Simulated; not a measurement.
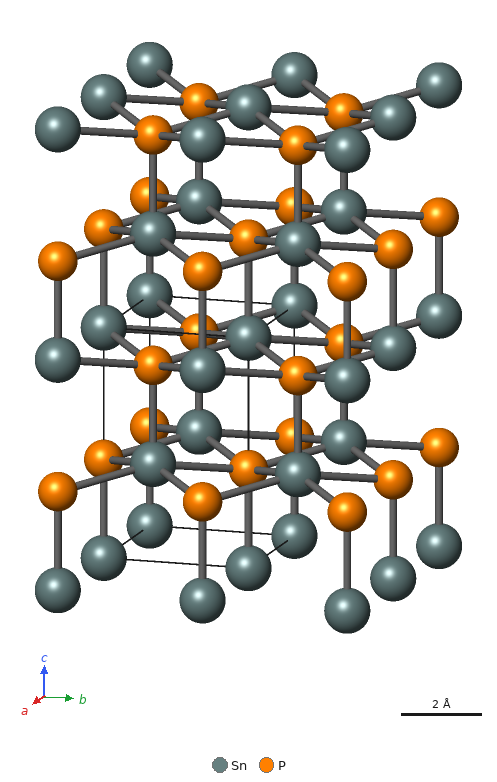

*The input geometry (ball-and-stick view of the cell 2 times as large as that of the calculation, set on its symmetry axes, repeated 2 × 2 × 2, seen slightly off an axis).*

## Run report: SnP, single-point calculation

- system: SnP (I4mm, 2 atoms in the cell)
- method: DFT, PBEsol, all-electron LAPW, scalar-relativistic; levels and slopes on a fine mesh, independent-particle optical spectra, no spin polarisation (unnamed code)

The structure derives from an entry of the Crystallography Open Database. It belongs to a series of runs on one base structure; here: unnamed-code LAPW in place of Elk. Figures and captions count atoms from 1; the log counts them from 0 in places.

The input
```yaml
crystal:
  lattice:
    - [-1.9155, 1.9155, 2.9815]
    - [1.9155, -1.9155, 2.9815]
    - [1.9155, 1.9155, -2.9815]
  atoms:
    - { symbol: Sn, position: [0.0, 0.0, 0.0] }
    - { symbol: P, position: [0.428, 0.428, 0.0] }
kpoints:
  mp_grid: { grid: [8, 8, 8] }
scf:
  occupations: { method: fermi_dirac, width: 0.0272 }
hamiltonian:
  xc: pbesol
  pseudopotentials: { kind: all_electron, lapw: { basis_error: 0.001 } }
output:
  forces: true
  stress: true
  eigenvalues: true
  eigenstates:
    nscf_kmesh: { grid: [16, 16, 16] }
    de_dk: true
    e_range: [-14, 14]
  optics:
    e_range: [0, 25]
    de: 0.2
    sigma: 0.15
    bands: { spectra_wanted_up_to: 25 }
    nscf_kmesh: { grid: [16, 16, 16] }
    drude_damping: 0.19
checkpoint:
  write: ck
  write_wavefunctions: false
```

Run on 1 thread of Arm Neoverse V1, 112 GiB of memory available, shared host.

Run as:
```bash
dft run input.yaml --threads 1 --pin off --max-ram 3072MiB --backend cpu --events-out ev --progress --plain --runs-dir out
```

Log
```
LAPW: plane waves up to 7.934 Å⁻¹, error target 1.0e-3 eV per atom; small_component_spin mean_spin; P in spheres of 1.113 Å, 13 of its electrons in bands, Dirac shells []; Sn in spheres of 1.439 Å, 22 of its electrons in bands, Dirac shells [] (how accurate: hamiltonian.pseudopotentials.lapw.basis_error, Limitations)
Engine: dft, aarch64-unknown-linux-gnu
Pseudopotentials: kind: all_electron
Pseudopotential: Sn, LAPW, valence charge 22, lapw/all_electron/scalar/gaussian/Sn, Koelling and Harmon's equation, gaussian nucleus
Pseudopotential: P, LAPW, valence charge 13, lapw/all_electron/scalar/gaussian/P, Koelling and Harmon's equation, gaussian nucleus
Functional definition: PBEsol
  exchange = pbesol_x
  correlation = pbesol_c
Crystal: 2 atoms, lattice volume = 43.758 Å³
Basis set: ecut = 239.84590029682084 eV, 371 PW (Γ), FFT grids on a1+a3, a2+a3, a3, exchange–correlation at level 2
Bands: 22, of which v1, the nominal top of the filled ones, is band 18 counted from 1 (17 counted from 0)
Symmetry: 8 space group operations
Space group: I4mm (ITA 107), of the structure as read, at distance tolerance 3.5e-5 Å
k-points: 59 of 512 (time reversal used)
Non-local potential: Sn, projectors of the file, none
Non-local potential: P, projectors of the file, none
Initial density: superposition of atomic densities (chi_scale 0.1, normalization cell, long waves kept (reshape's long-wave potential 0.00 eV rms))
Initial wavefunctions: plane waves of lowest kinetic energy (no species holds an atomic orbital)
Functional: x = pbesol(κ = 0.804, μ = 0.12345679012345678), c = pbesol(β = 0.046)
iter 1 solved again at ethr=1.67e-3 eV; its pass at ethr=1.00e-1 eV (dr2=5.85e-1 eV) is discarded
SCF iter   1: F=—  HF=-177308.657666 eV  |F-HF|=—  |Δ(HF+E_count)|=         —  Δρ=2.80e-2  dr2=5.87e-1  ethr=1.67e-3  ⟨swp⟩=2.0  Hψ=8580  notcnv=0
preconditioner: auto → Kerker (q_TF=auto, 2.629 Å⁻¹)  [metal: Δε(μ)=0.062 eV  Ē_g=17.937 eV  σ=0.027 eV  W_gap=0.49  n_scr=14 (ndim 8)  ℏωp=24.5 eV  f_vac=0.000  D(μ)=0.99/eV (n_scr^D=8)]
SCF iter   2: F=—  HF=-177308.506352 eV  |F-HF|=—  |Δ(HF+E_count)|=   1.51e-1  Δρ=1.64e-2  dr2=1.89e-1  ethr=1.67e-3  ⟨swp⟩=2.0  Hψ=3776  notcnv=0
SCF iter   3: F=—  HF=-177308.465359 eV  |F-HF|=—  |Δ(HF+E_count)|=   4.10e-2  Δρ=6.95e-3  dr2=3.46e-2  ethr=5.40e-4  ⟨swp⟩=2.0  Hψ=3776  notcnv=0
iter 4 solved again at ethr=4.07e-6 eV; its pass at ethr=9.89e-5 eV (dr2=1.43e-3 eV) is discarded
SCF iter   4: F=—  HF=-177308.461042 eV  |F-HF|=—  |Δ(HF+E_count)|=         —  Δρ=1.62e-3  dr2=1.42e-3  ethr=4.07e-6  ⟨swp⟩=2.0  Hψ=6421  notcnv=0
the basis was enlarged: its passes take 40.7 KiB over the memory plan, 1 of 1 planned eigensolver slots
SCF iter   5: F=—  HF=-177308.459382 eV  |F-HF|=—  |Δ(HF+E_count)|=   1.66e-3  Δρ=5.93e-4  dr2=1.53e-4  ethr=4.05e-6  ⟨swp⟩=2.0  Hψ=3522  notcnv=0
SCF iter   6: F=—  HF=-177308.459454 eV  |F-HF|=—  |Δ(HF+E_count)|=   7.18e-5  Δρ=2.25e-4  dr2=2.81e-5  ethr=4.38e-7  ⟨swp⟩=2.4  Hψ=3553  notcnv=0
SCF iter   7: F=—  HF=-177308.459467 eV  |F-HF|=—  |Δ(HF+E_count)|=   1.32e-5  Δρ=5.35e-5  dr2=2.27e-6  ethr=8.04e-8  ⟨swp⟩=3.0  Hψ=3718  notcnv=0
SCF iter   8: F=—  HF=-177308.459467 eV  |F-HF|=—  |Δ(HF+E_count)|=   1.02e-7  Δρ=2.16e-5  dr2=3.55e-7  ethr=6.49e-9  ⟨swp⟩=2.3  Hψ=3542  notcnv=0
SCF iter   9: F=—  HF=-177308.459467 eV  |F-HF|=—  |Δ(HF+E_count)|=   1.04e-7  Δρ=8.87e-6  dr2=4.72e-8  ethr=1.02e-9  ⟨swp⟩=2.0  Hψ=3521  notcnv=0
SCF iter  10: F=—  HF=-177308.459467 eV  |F-HF|=—  |Δ(HF+E_count)|=   1.74e-8  Δρ=2.59e-6  dr2=2.40e-9  ethr=1.35e-10  ⟨swp⟩=2.0  Hψ=3521  notcnv=0
SCF iter  11: F=—  HF=-177308.459467 eV  |F-HF|=—  |Δ(HF+E_count)|=   1.34e-9  Δρ=8.94e-7  dr2=3.43e-10  ethr=6.86e-12  ⟨swp⟩=2.6  Hψ=3577  notcnv=0
SCF iter  12: F=—  HF=-177308.459467 eV  |F-HF|=—  |Δ(HF+E_count)|=  3.78e-10  Δρ=2.08e-7  dr2=2.30e-11  ethr=2.11e-12 (applied; sched 1.00e-12)  ⟨swp⟩=2.0  Hψ=3523  notcnv=0
SCF iter  13: F=-177308.459467 eV  HF=-177308.459467 eV  |F-HF|=8.73e-11  |Δ(HF+E_count)|=  4.37e-10  Δρ=7.31e-8  dr2=2.99e-12  ethr=2.08e-12 (applied; sched 1.00e-12)  ⟨swp⟩=2.0  Hψ=3521  notcnv=0
SCF 1 converged in 13 iterations: F = -177308.459467 eV  dr2 = 2.99e-12
```

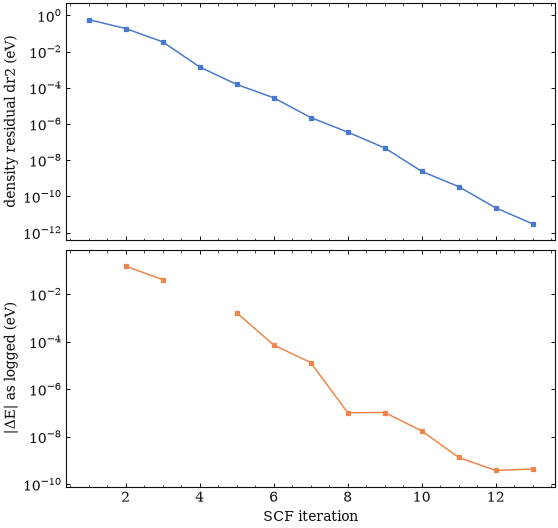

*Convergence of the self-consistent field: density residual dr2 and size of the energy change against the SCF iteration.*

The residual falls at every step.

```
NSCF: frozen V_eff on 349 k-points
the basis was enlarged: its passes take 5.6 MiB over the memory plan, 1 of 1 planned eigensolver slots
NSCF: frozen V_eff on 349 k-points
SCF converged after 13 iterations
Free energy (F): -177308.459467 eV
Harris-Foulkes:  -177308.459467 eV  (|F-HF|=8.73e-11)
Internal energy: -177308.457396 eV  (E = F + TS)
E sigma→0 (E₀):  -177308.458432 eV
Entropy (-TS):   -0.002071 eV (-1.036 meV/atom)
Fermi energy:    12.341377 eV
--- Per-component energies (eV) ---
  E_band       = -1655.024486
  E_kinetic    = 186015.763609
  E_xc         = -5038.032394
  E_electrostatic = -358286.188611  (all electrons and nuclei)
  E_smearing   = -0.002071  (= −TS)
  E_closure    = 0.000000  (closes the sum)
  E_atoms      = -177298.401755  (free atoms, spherical and without spin; not in F)
  Σ components = -177308.459467   (vs F -177308.459467, Δ=0.00e0)
  Basis errors (estimates in eV, not in F): energy 4.2e-4 per atom: plane waves 3.8e-4 (2.1e-4 summed), levels above the bands 3.1e-104, relativity 8.9e-9, radial functions 4.3e-5, core shells 1.9e-8; eigenvalues (radial functions only) 9.5e-7; not estimated: angular momenta, meshes, grids; target (lapw.basis_error) 1.0e-3; muffin-tin radii P 1.113 Å, Sn 1.439 Å
--- Forces (eV/Å), atoms counted from 1 ---
  atom   1  Sn    -0.00000000    -0.00000000    -0.29840372
  atom   2  P      0.00000000    -0.00000000     0.29840390
  max |Σ_I F_I| component: 1.84e-7 eV/Å
--- Stress (GPa, compression-positive) ---
       -1.125657       0.000000      -0.000000
        0.000000      -1.125657       0.000000
       -0.000000       0.000000       3.237826
  P = ⅓ Tr σ = 0.3288 GPa (3.288 kbar)
--- Band table (eV; the first three rows and the last of 59) ---
  k-point 0: bands = ["-155.8737", "-117.0754", "-106.6268", "-106.6268", "-106.6033", "-72.9154", "-72.9154", "-72.9069", "-9.2839", "-9.2722", "-9.2632", "-9.2478", "-9.2478", "-1.0042", "10.3887", "10.7759", "10.7759", "11.1170", "16.3713", "16.8051", "16.8051", "17.4530"]
  k-point 1: bands = ["-155.8737", "-117.0754", "-106.6268", "-106.6268", "-106.6033", "-72.9155", "-72.9155", "-72.9069", "-9.2818", "-9.2686", "-9.2631", "-9.2508", "-9.2431", "-0.7184", "8.5109", "10.2677", "10.6279", "13.0744", "15.6001", "16.0386", "16.6049", "18.1095"]
  k-point 2: bands = ["-155.8737", "-117.0754", "-106.6268", "-106.6268", "-106.6033", "-72.9155", "-72.9155", "-72.9069", "-9.2949", "-9.2672", "-9.2587", "-9.2400", "-9.2320", "0.1205", "7.0706", "9.3059", "9.5706", "11.9329", "14.9511", "16.4212", "17.1978", "19.2309"]
  k-point 58: bands = ["-155.8737", "-117.0754", "-106.6268", "-106.6268", "-106.6033", "-72.9155", "-72.9155", "-72.9070", "-9.3265", "-9.2852", "-9.2513", "-9.2112", "-9.2112", "1.5361", "4.9556", "8.8314", "8.9967", "8.9967", "14.9136", "20.2366", "20.2366", "20.3829"]
--- Fermi surface from the table of eigenstates, both spin states counted (twice the sheets' area in a run without spin) ---
  How far the three rows differ hints at the mesh's error and does not bound it.
  reading                E - E_F (eV)   area (Å⁻²)  resistivity times mean free path along x, y, z (Ω·m²), under one mean free path over the surface
  by tetrahedra               -0.0682       25.243  8.7828e-16  8.7828e-16  5.0010e-15
  by the states' slopes       -0.1130       23.984  9.3520e-16  9.3520e-16  4.6523e-15
  on every second point       -0.0329       26.385  8.6844e-16  8.6844e-16  3.4937e-15
```

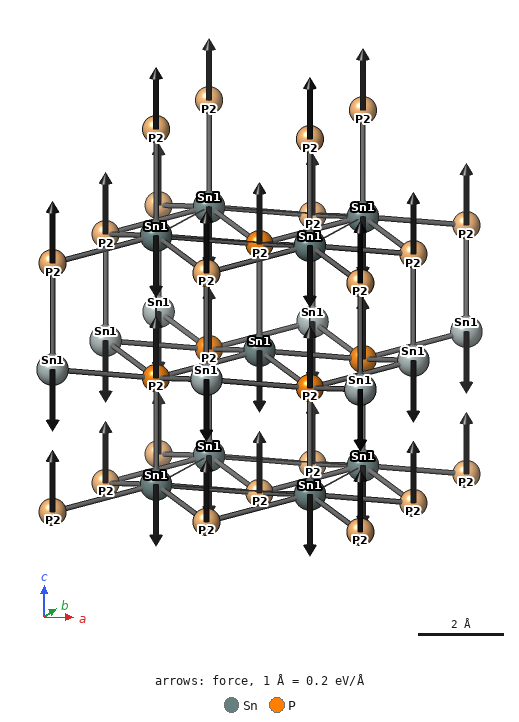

*Forces on the atoms as black arrows (ball-and-stick view of the cell 2 times as large as that of the calculation, set on its symmetry axes, seen slightly off an axis; neighbours outside the cell are drawn fainter; atoms are numbered from 1 in the order of the input).*

The largest act on P2 (0.30 eV/Å); Sn1 (0.30 eV/Å). The geometry is not a stationary point of this energy.

Key numbers

| quantity | value |
| --- | --- |
| outcome | converged |
| space group (tolerance 0.01 Å) | I4mm (107) |
| electrons in bands (core shells apart) | 35 |
| free energy | −177308.4595 eV |
| Fermi energy | 12.341 eV |
| pressure | 0.33 GPa |
| largest force (length of the vector) | 0.298 eV/Å |
| wall time | 6 min |
| peak memory | 0.64 GiB |

Notes

The program warns: the optical spectrum is taken on partly filled bands.
